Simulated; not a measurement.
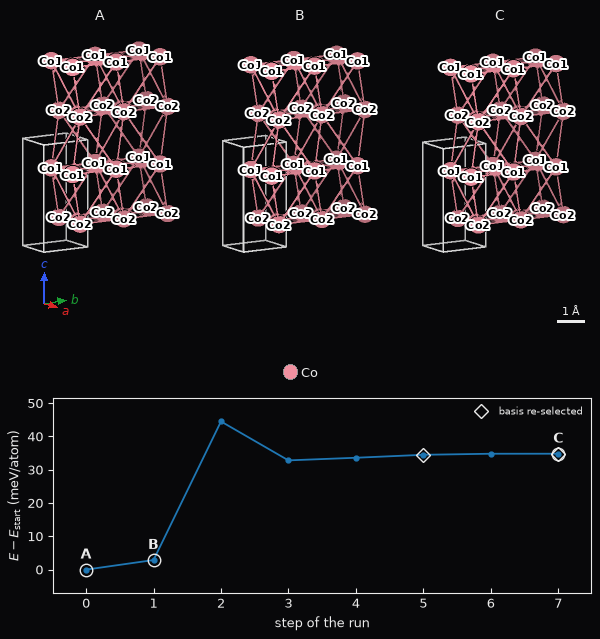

Frames of a relaxation of crystalline Co (set up in P6_3/mmc), marked on the history of the run. Style: ball-and-stick. Shown: the cell of the calculation, repeated 2 × 3 × 2 with one cell outlined, slightly off an axis.

The run lets cell and atoms move.

Theory: Kohn-Sham DFT of a periodic cell, PBEsol, built-in PAW.

The input:
```yaml
crystal:
  lattice:
    - [2.4719999032, 0.0, 0.0]
    - [-1.2359999516, 2.1408147143, 0.0]
    - [0.0, 0.0, 4.02114408]
  atoms:
    - { symbol: Co, position: [0.6666666667, 0.3333333333, 0.75], spin: 2.0 }
    - { symbol: Co, position: [0.3333333333, 0.6666666667, 0.25], spin: 2.0 }
hamiltonian:
  xc: pbesol
  pseudopotentials: { kind: paw }
magnetization:
  spin_polarized: true
kpoints:
  mp_grid: { grid: [12, 12, 7] }
scf:
  occupations: { method: fermi_dirac, width: 0.05 }
output:
  forces: true
  stress: true
  eigenvalues: true
relax:
  f_tol: 0.01
  max_steps: 40
  cell: { stress_tol: 0.05, p_target: 20.0 }
```

Launched with:
```bash
dft run input.yaml --threads 2 --pin off --max-ram 5632MiB --backend cpu --events-out ev --progress --plain --runs-dir out
```

**Describe the path.**

No atom moves by more than 0.005 Å relative to the cell. The volume changes by −9.2 %, with a = b 2.472 → 2.400 Å (−2.9 %), c 4.021 → 3.876 Å (−3.6 %). Among the contacts that change: Co1–Co2 2.466 → 2.382 Å, Co1–Co1 2.472 → 2.400 Å. The space group stays P6_3/mmc (No. 194). After 5 accepted moves (7 points after the start) the energy has risen by 34.8 meV per atom. With the target pressure of 20 GPa, the enthalpy E + pV changes by −87.1 meV per atom. All forces vanish by symmetry, so only the cell relaxes. The pressure goes from −5.76 to 20.00 GPa. At 2 points the geometry stayed and the basis and grid were re-selected for the new cell (energy shift of 0.9 meV per atom at most each time). Energy changes below include the shifts from bases selected anew. From step 0 to 1: volume −5.8 %, energy +2.9 meV per atom. From step 1 to 7: volume −3.6 %, energy +31.9 meV per atom.

| step | E − E(0), meV/atom | pressure, GPa | volume, Å³/atom | note |
| --- | --- | --- | --- | --- |
| 0 | 0.00 | -5.76 | 10.640 |  |
| 1 | 2.88 | 8.65 | 10.022 |  |
| 2 | 44.52 | 23.01 | 9.584 |  |
| 3 | 32.82 | 19.77 | 9.672 |  |
| 4 | 33.61 | 20.00 | 9.666 |  |
| 5 | 34.50 | 19.91 | 9.666 | same geometry, new basis |
| 6 | 34.82 | 20.00 | 9.663 |  |
| 7 | 34.82 | 20.00 | 9.663 | same geometry, new basis |

The PBEsol cell relaxation behind this (2 atoms in its input) took 21 s of wall time on 2 threads of Arm Neoverse V2, with a peak memory of 0.32 GiB. The host was shared, and the program was a development build.
